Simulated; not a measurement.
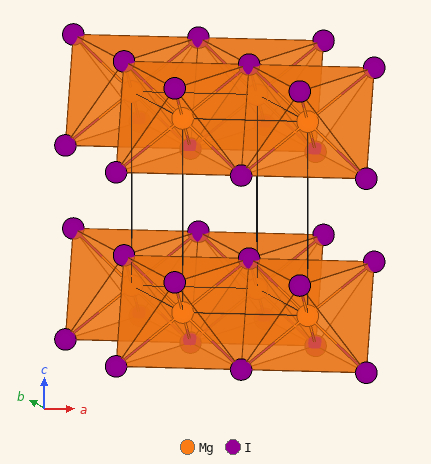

Polyhedral drawing of the structure, looking slightly off an axis. The wireframe shows the conventional unit cell. Some atoms of the next cells are drawn as well.

MgI₂, space group P-3m1 (No. 164), a = 4.21 Å, b = 4.21 Å, c = 6.68 Å, α = 90.00°, β = 90.00°, γ = 120.00°.

Computational set-up: unnamed code, DFT PBE+D3(BJ), scalar-relativistic, plane waves, PAW, plane waves up to 420 eV, a 9×9×4 k-point grid, Gaussian smearing of 0.05 eV, no spin polarisation.

> Does it come out as a metal, or with a gap?

An insulator at this level, with a gap of 3.31 eV on the k-mesh (the true edges may lie between mesh points, so the gap can be somewhat smaller).

> Give the pressure and its sign.

The computed pressure is -0.3 GPa (stretched: it would shrink). The stress isn't hydrostatic: its largest component is 0.8 GPa in size.

The starting point was a measured structure from the Crystallography Open Database. The cell was then strained or its atoms displaced on purpose. It went into a calculation with the program.

The PBE+D3(BJ) single point behind this (3 atoms in its input) needed 15 s of wall time on one thread (processor not recorded). The command was `dft run input.yaml --threads 1 --pin off --max-ram 1228MiB --backend cpu --events-out ev --progress --plain --runs-dir out`. The program was a development build.
